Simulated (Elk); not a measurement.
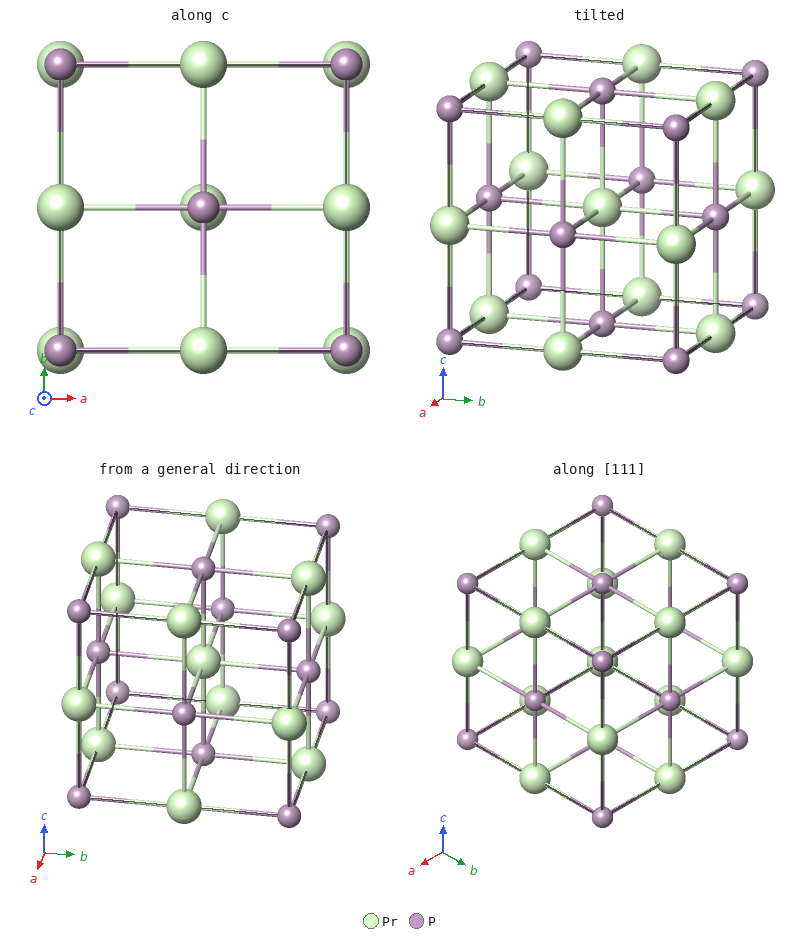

The image is a ball-and-stick drawing of a crystal, viewed along the c axis, slightly off an axis, from a general direction and along [111]. Thin lines show the conventional unit cell, with boundary atoms drawn in all their periodic places.

Edges and angles: a = 5.880 Å, b = 5.880 Å, c = 5.880 Å, α = 90.00°, β = 90.00°, γ = 90.00°.

A stick is drawn for P–Pr up to 3.70 Å (cut-off distances).

Read off the composition.

Answer. PrP. The cell holds 4 Pr, 4 P, counting shared atoms by their share.

Identify the space group.

Answer. Fm-3m (No. 225), with Pr on 4b and P on 4a.

Which textbook structure type do you recognise?

Answer. Rock salt (NaCl type).

Describe the coordination of Pr.

Answer. Each Pr has six P in an octahedral arrangement at about 2.9 Å.

It derives from a structure as deposited in the Crystallography Open Database. Earlier steps of the study may have refined or changed the cell and positions. An electronic-structure calculation with Elk was run on it.

Timing: the Elk run behind this (2 atoms in its input) took 16 min on one thread (processor not recorded). Command: `OMP_NUM_THREADS=1 elk`.
